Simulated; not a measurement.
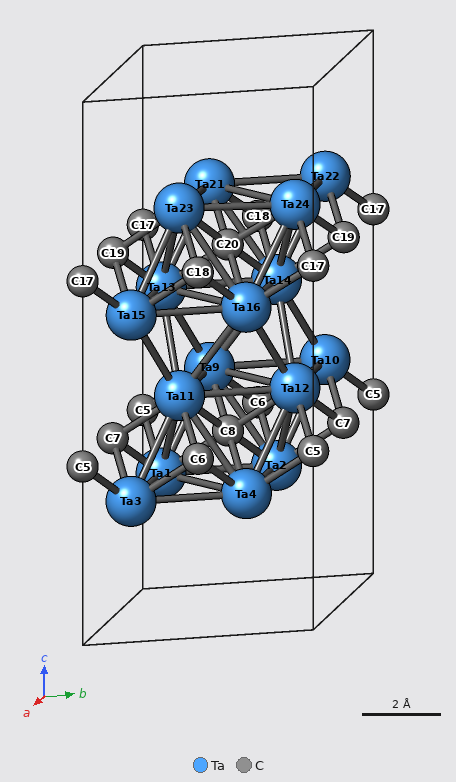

Fig. 1: The input geometry (ball-and-stick view of the cell of the calculation, with the vacuum cut short, seen slightly off an axis; atoms are numbered from 1 in the order of the input). An atom can appear more than once, as a periodic image. Near neighbours in the periodic cell (some may lie outside the picture): Ta has 3 C at 2.15 to 2.20 Å and 9 Ta at 3.01 to 3.12 Å; C has 6 Ta at 2.15 to 2.20 Å; Ta has 3 C at 2.17 to 2.20 Å and 12 Ta at 3.01 to 3.11 Å.

# Single-point calculation of Ta2C (part 1 of 2)

- system: Ta2C (slab, 24 atoms in the cell)
- method: DFT PBE+D3(BJ), scalar-relativistic, plane waves, PAW, no spin polarisation

The structure derives from an entry of the Crystallography Open Database. It belongs to a series of runs on one base structure; here: the slab at its places in the relaxed adsorbed structure. Figures and captions count atoms from 1; the log counts them from 0 in places.

What the program printed
```
Engine: dft, aarch64-unknown-linux-gnu
Pseudopotentials: kind: paw
Pseudopotential: Ta, paw, valence charge 13, recommended cutoff 420 eV (normal), Ta.paw
Pseudopotential: C, paw, valence charge 4, recommended cutoff 420 eV (normal), C.paw
Functional definition: PBE
  parameter kappa = 0.804
  parameter beta = 0.06672455060314922
  exchange = pbe_x(kappa = kappa, mu = beta*pi^2/3)
  correlation = pbe_c(beta = beta)
Crystal: 24 atoms, lattice volume = 955.076 Å³
Basis set: ecut = 420 eV, 18691 PW (Γ), exchange–correlation on 90×90×400 points (8 copies of the dense FFT grid, shifted against one another)
Bands: 144, of which v1, the nominal top of the filled ones, is band 120 counted from 1 (119 counted from 0)
Symmetry: 1 space group operations
Space group: P1 (ITA 1), of the structure as read, at distance tolerance 9.8e-5 Å
k-points: 10 of 16 (time reversal used)
Non-local potential: Ta, projectors of the file, l = 0: 3, l = 1: 2, l = 2: 2, l = 3: 1
Non-local potential: C, projectors of the file, l = 0: 2, l = 1: 2, l = 2: 1
PAW form: soft (Blöchl's): semilocal exchange-correlation on the pseudo side does not see the compensation charge
PAW one-centre angular grid: Ta, 590 points (default); XC on 64 Gauss nodes
PAW one-centre angular grid: C, 110 points (default); XC on 64 Gauss nodes
Initial density: superposition of atomic densities (neutral atoms: chi_scale 0, normalization atom), corrected by the library's trained network
Initial wavefunctions: pseudopotential atomic-orbital guess
Functional: x = pbe(κ = 0.804, μ = 0.2195149727645171), c = pbe(β = 0.06672455060314922)
SCF iter   1: F=—  HF=-160935.712538 eV  |F-HF|=—  |Δ(HF+E_count)|=         —  Δρ=7.09e-3  dr2=4.19e0  ethr=1.77e-3  p=0.013 e·Å  D=2.42e-3 V/Å  ΔV_dip=-0.07 eV  dr2_dipole=3.10e-1  V_vac-E_F(+/−)=5.49/5.56 eV  ⟨swp⟩=9.3  Hψ=7285  notcnv=0
efield: sawtooth ramp at fractional position 0.8891 (placed from the atoms, in the widest stretch of the axis that holds none; the zero of the levels goes with the place), width 0.0400; the density the first Hamiltonian is built on has a dipole p = 0.013 e·Å; the dipole correction subtracts the counter field D = 2.42e-3 V/Å, which shifts the + side's vacuum level by -0.07 eV against the − side's; the planar-averaged density in the ramp window peaks in size at 1.4e-6 e/Å³
preconditioner: auto → LDOS  [metal: Δε(μ)=0.011 eV  Ē_g=6.301 eV  σ=0.100 eV  W_gap=0.06  n_scr=162 (ndim 8)  ℏωp=12.7 eV  f_vac=0.589  D(μ)=22.46/eV (n_scr^D=126)  β→1.0]
SCF iter   2: F=—  HF=-160935.446837 eV  |F-HF|=—  |Δ(HF+E_count)|=   2.66e-1  Δρ=3.21e-3  dr2=1.59e-1  ethr=1.75e-3  p=0.019 e·Å  D=3.66e-3 V/Å  ΔV_dip=-0.11 eV  dr2_dipole=2.81e-3  V_vac-E_F(+/−)=4.80/4.90 eV  ⟨swp⟩=2.6  Hψ=2103  notcnv=0  defer=143
SCF iter   3: F=—  HF=-160935.438568 eV  |F-HF|=—  |Δ(HF+E_count)|=   8.27e-3  Δρ=9.16e-4  dr2=2.59e-2  ethr=6.63e-5  p=0.008 e·Å  D=1.50e-3 V/Å  ΔV_dip=-0.04 eV  dr2_dipole=3.95e-4  V_vac-E_F(+/−)=4.87/4.91 eV  ⟨swp⟩=2.0  Hψ=2427  notcnv=0  defer=146
SCF iter   4: F=—  HF=-160935.434569 eV  |F-HF|=—  |Δ(HF+E_count)|=   4.00e-3  Δρ=2.47e-4  dr2=1.22e-3  ethr=1.08e-5  p=0.007 e·Å  D=1.29e-3 V/Å  ΔV_dip=-0.04 eV  dr2_dipole=6.73e-5  V_vac-E_F(+/−)=4.83/4.86 eV  ⟨swp⟩=3.1  Hψ=2459  notcnv=0  defer=146
SCF iter   5: F=—  HF=-160935.434614 eV  |F-HF|=—  |Δ(HF+E_count)|=   4.57e-5  Δρ=1.05e-4  dr2=4.15e-4  ethr=5.10e-7  p=0.005 e·Å  D=8.82e-4 V/Å  ΔV_dip=-0.03 eV  dr2_dipole=2.18e-7  V_vac-E_F(+/−)=4.81/4.84 eV  ⟨swp⟩=3.3  Hψ=2687  notcnv=0  defer=146
SCF iter   6: F=—  HF=-160935.434605 eV  |F-HF|=—  |Δ(HF+E_count)|=   9.38e-6  Δρ=4.51e-5  dr2=5.53e-5  ethr=1.73e-7  p=0.004 e·Å  D=7.36e-4 V/Å  ΔV_dip=-0.02 eV  dr2_dipole=8.92e-7  V_vac-E_F(+/−)=4.81/4.83 eV  ⟨swp⟩=2.0  Hψ=1791  notcnv=0  defer=146
SCF iter   7: F=—  HF=-160935.434471 eV  |F-HF|=—  |Δ(HF+E_count)|=   1.34e-4  Δρ=1.00e-5  dr2=3.50e-6  ethr=2.30e-8  p=0.004 e·Å  D=6.84e-4 V/Å  ΔV_dip=-0.02 eV  dr2_dipole=6.27e-7  V_vac-E_F(+/−)=4.80/4.82 eV  ⟨swp⟩=3.1  Hψ=2398  notcnv=0  defer=143
SCF iter   8: F=—  HF=-160935.434472 eV  |F-HF|=—  |Δ(HF+E_count)|=   6.71e-7  Δρ=5.01e-6  dr2=6.52e-7  ethr=1.46e-9  p=0.004 e·Å  D=6.68e-4 V/Å  ΔV_dip=-0.02 eV  dr2_dipole=7.66e-8  V_vac-E_F(+/−)=4.80/4.82 eV  ⟨swp⟩=2.7  Hψ=2507  notcnv=0  defer=143
SCF iter   9: F=-160935.434472 eV  HF=-160935.434472 eV  |F-HF|=4.36e-8  |Δ(HF+E_count)|=   3.59e-8  Δρ=1.49e-6  dr2=4.02e-8  ethr=4.17e-11  p=0.004 e·Å  D=6.63e-4 V/Å  ΔV_dip=-0.02 eV  dr2_dipole=3.93e-9  V_vac-E_F(+/−)=4.80/4.82 eV  ⟨swp⟩=14.9  Hψ=8702  notcnv=0
SCF 1 converged in 9 iterations: F = -160935.434472 eV  dr2 = 4.02e-8
  greatest PAW one-centre occupation: 0.999 electrons in one spin orbital (limit 2), on the Ta atom at site 14 (counted from 0), in its partial waves of l = 0
SCF converged after 9 iterations
Free energy (F): -160935.434472 eV
Harris-Foulkes:  -160935.434472 eV  (|F-HF|=4.36e-8)
Internal energy: -160935.335345 eV  (E = F + TS)
E sigma→0 (E₀):  -160935.384909 eV
Entropy (-TS):   -0.099126 eV (-4.130 meV/atom)
Fermi energy:    3.378375 eV
Dipole field:    D = 0.000702 V/Å  (p = 0.003705 e·Å, saw-weighted, corrected)
Work function:   Φ+ = 4.8016 eV   Φ− = 4.8218 eV
Levels:          The Fermi level and band energies are counted from a zero that moves with the ramp; work functions are not
--- Per-component energies (eV) ---
  E_band       = -5175.996028
  E_kinetic    = 6559.235964
  E_local      = -343037.643998  (includes V_loc(G=0)·N_el)
  E_nonlocal   = 439.609424
  E_hartree    = 168231.635935
  E_xc         = -3879.832547
  E_vxc        = -3740.871029  (∫ρ·V_xc dr)
  E_paw        = -135137.361208  (= ΣΔE_a)
  E_vpaw       = -1859.590159  (= ΣTr[D̂ρ^β])
  E_aug_tail   = 0.002310  (compensation charges beyond the density's cutoff)
  E_efield     = 0.000001  (sawtooth field / dipole correction)
  E_vefield    = 0.004891  (∫n·V_field dr)
  E_ewald      = 145898.322829
  E_disp       = -9.304056  (pairwise vdW)
  E_smearing   = -0.099126  (= −TS)
  E_closure    = -0.000000  (closes the sum)
  Σ components = -160935.434472   (vs F -160935.434472, Δ=0.00e0)
--- Forces (eV/Å), atoms counted from 1 ---
  atom   1  Ta     0.01896089     0.00738299     0.68089624
  atom   2  Ta     0.00167359     0.00417950     0.68707330
  atom   3  Ta    -0.01928946     0.00505524     0.68329923
  atom   4  Ta    -0.00254963    -0.01485380     0.68939113
  atom   5  C      0.00025834     0.00143306    -0.28407822
  atom   6  C      0.00180112     0.00074845    -0.27387254
  atom   7  C     -0.00034170    -0.00227738    -0.27099886
  atom   8  C     -0.00204861     0.00028770    -0.27243251
  atom   9  Ta    -0.00084604     0.00557560    -0.42153146
  atom  10  Ta     0.00067484    -0.00549729    -0.40652555
  atom  11  Ta     0.00223476     0.00155951    -0.41830418
  atom  12  Ta     0.00131265    -0.00344891    -0.39867024
  atom  13  Ta     0.02490894     0.03688660    -0.00398030
  atom  14  Ta     0.00473767    -0.05089311     0.03585682
  atom  15  Ta    -0.00565370     0.04092735    -0.01561330
  atom  16  Ta     0.00807375    -0.00022082    -0.02695715
  atom  17  C      0.00469608    -0.00499259     0.08979351
  atom  18  C      0.00711498     0.00037008     0.04783116
  atom  19  C      0.00644000    -0.03487381     0.14091726
  atom  20  C     -0.00367207    -0.00137327     0.06117705
  atom  21  Ta    -0.04461236     0.07022576     0.23654796
  atom  22  Ta    -0.02304235    -0.12584261     0.32508469
  atom  23  Ta     0.02990551     0.13750670    -1.15226738
  atom  24  Ta    -0.01073721    -0.06786543     0.26729105
  max |Σ_I F_I| component: 7.23e-5 eV/Å
--- Band table (eV; the first three rows and the last of 10) ---
  k-point 0: bands = ["-64.8155", "-64.7309", "-64.6943", "-64.6929", "-64.6926", "-64.6342", "-64.6085", "-64.6015", "-64.5092", "-64.4739", "-64.4639", "-64.4620", "-64.4593", "-64.4345", "-64.4226", "-64.4218", "-31.6438", "-31.5877", "-31.5476", "-31.5473", "-31.5439", "-31.5403", "-31.5374", "-31.5295", "-31.4983", "-31.4971", "-31.4846", "-31.4688", "-31.4499", "-31.4491", "-31.2750", "-31.2703", "-31.2702", "-31.2648", "-31.2079", "-31.2030", "-31.1074", "-31.0596", "-31.0590", "-31.0509", "-31.0460", "-31.0454", "-31.0086", "-30.9613", "-30.9442", "-30.9431", "-30.9227", "-30.9219", "-30.9065", "-30.8921", "-30.8920", "-30.8749", "-30.8734", "-30.8596", "-30.8465", "-30.8445", "-30.8274", "-30.8253", "-30.8210", "-30.7938", "-30.7889", "-30.7888", "-30.7255", "-30.7252", "-9.6063", "-9.3624", "-8.1360", "-8.1053", "-8.0899", "-8.0276", "-8.0239", "-8.0210", "-4.0672", "-3.6617", "-3.4835", "-3.4319", "-3.4245", "-3.3968", "-3.3946", "-3.3938", "-1.2642", "-1.2558", "-1.2457", "-1.1336", "-1.1264", "-1.1041", "-0.6994", "-0.6809", "-0.6768", "-0.5635", "-0.5565", "-0.4495", "-0.4374", "-0.4325", "-0.3756", "-0.3739", "-0.0838", "-0.0811", "-0.0630", "0.4741", "0.4756", "0.4943", "0.6483", "1.5526", "1.7754", "1.7769", "1.7775", "2.4940", "2.5833", "2.6050", "2.6100", "2.8035", "3.0211", "3.2452", "3.2476", "3.5694", "3.5733", "3.5900", "3.6091", "3.6097", "3.6185", "3.6693", "3.6814", "4.7881", "4.7913", "5.1789", "5.2341", "5.2401", "5.4494", "5.4512", "5.4774", "5.6409", "5.6455", "5.7381", "5.8059", "5.8100", "5.9302", "5.9317", "6.0101", "6.0874", "6.0912", "6.2282", "6.2294", "6.3356"]
```

Timing: the PBE+D3(BJ) single point behind this (24 atoms in its input) took 40 s of wall time on 4 threads of Arm Neoverse V2, with a peak memory of 2.9 GiB. Launch command: `dft run input.yaml --threads 4 --pin off --max-ram 10240MiB --backend cpu --events-out ev --progress --plain --runs-dir out`. The host was shared, and the program was a development build.
